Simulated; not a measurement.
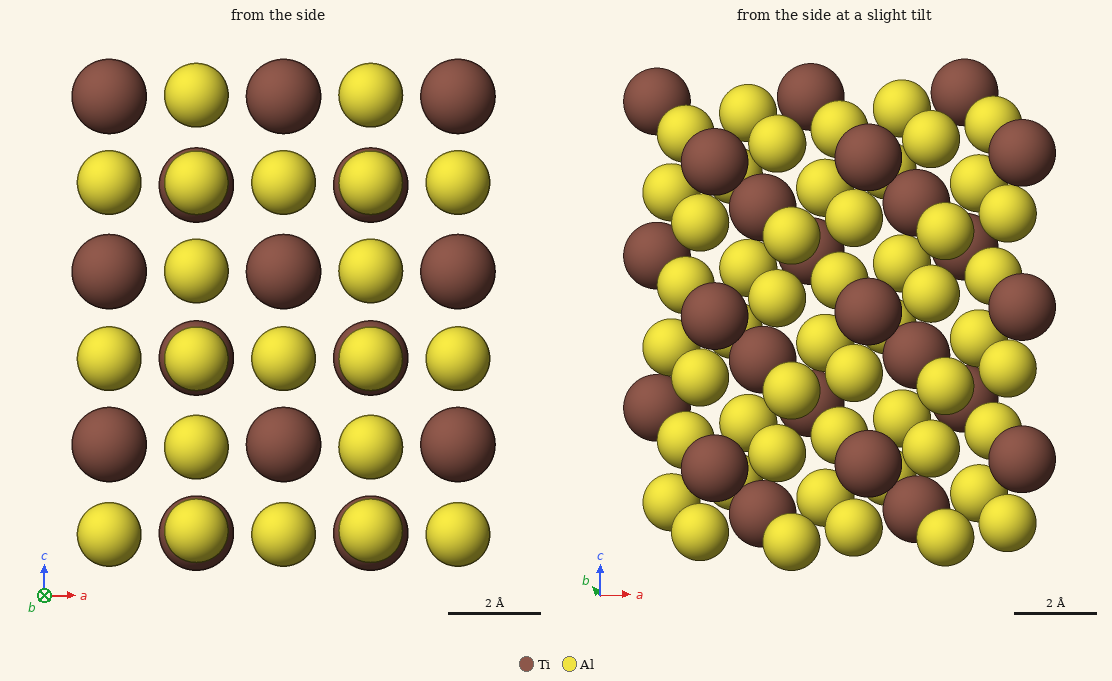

A spheres-only picture of a periodic slab, seen from the side and from the side at a slight tilt. The surface normal points up in side views; the vacuum is left out. 2×1 cells are drawn in the plane, with atoms at the edges repeated.

The cell holds 6 Ti, 18 Al. The slab was cut from bulk TiAl3 (I4/mmm).

Which species face the vacuum on either side?

Answer. The top face ends in Al and Ti, the bottom face in Al and Ti. The two faces are alike.

What is the thickness of the slab?

Answer. About 10 Å from the lowest to the highest atom.

What is the order of the atomic planes, starting from the top?

Answer. Six planes: TiAl3 / TiAl3 / TiAl3 / TiAl3 / TiAl3 / TiAl3.

What is the orientation of the surface?

Answer. (1 0 0).

Method used: DFT r2SCAN, scalar-relativistic, plane waves, PAW. It ran with a cutoff energy of 500 eV, k-point mesh 9×4×1, Gaussian smearing of 0.1 eV, no spin polarisation.

How much energy takes an electron from the Fermi level to the vacuum on each side?

Answer. 4.39 eV on both faces.

It derives from a structure based on an entry of the Materials Project, from which, or from its relaxed cell, a slab was cut. The atoms were relaxed in a fixed cell with DFT r2SCAN, scalar-relativistic, plane waves, PAW.

Run time: the r2SCAN relaxation behind this (24 atoms in its input) took 18 min of wall time on 2 threads of Intel Xeon at 2.5 GHz (Skylake/Cascade Lake), with a peak memory of 3.2 GiB. Command: `dft run input.yaml --threads 2 --pin off --max-ram 5120MiB --backend cpu --events-out ev --progress --plain --runs-dir out`. The host was shared with other jobs. The program was a development build.
